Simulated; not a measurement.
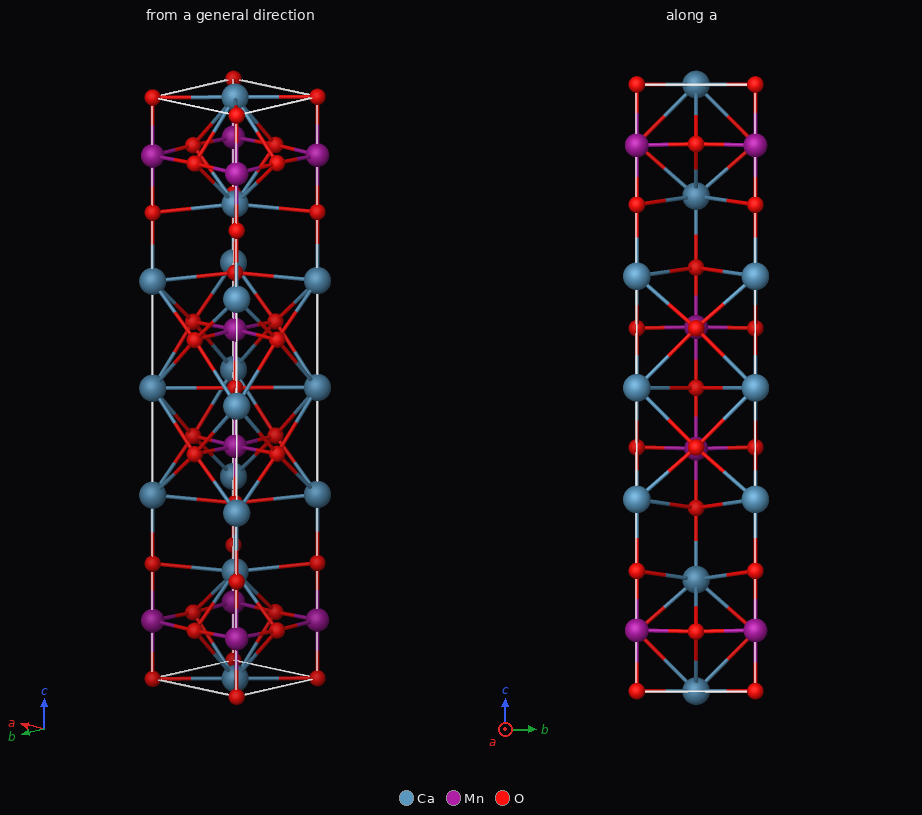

Crystal structure, ball-and-stick style, seen from a general direction and along the a axis. The conventional unit cell is drawn as a box.

What is the formula unit?

Ca3Mn2O7. The cell holds 6 Ca, 4 Mn, 14 O, counting shared atoms by their share.

State the lattice type.

Body-centred tetragonal.

How many neighbours does Mn have, and of what kind?

Six O in an octahedral arrangement.

Describe the connectivity.

With all bonds counted the structure is a three-dimensional framework. Leaving out the bonds to Ca, what remains is Mn2O7 layers parallel to (001).

The structure comes from a structure as deposited in the Crystallography Open Database. This is the structure after a relaxation with DFT PBE+U, scalar-relativistic, plane waves, PAW.

Time and hardware: the PBE+U cell relaxation behind this (12 atoms in its input) took 13 min of wall time on 2 threads of Intel Xeon 6975P-C (Granite Rapids). The host was shared, and the program was a development build.
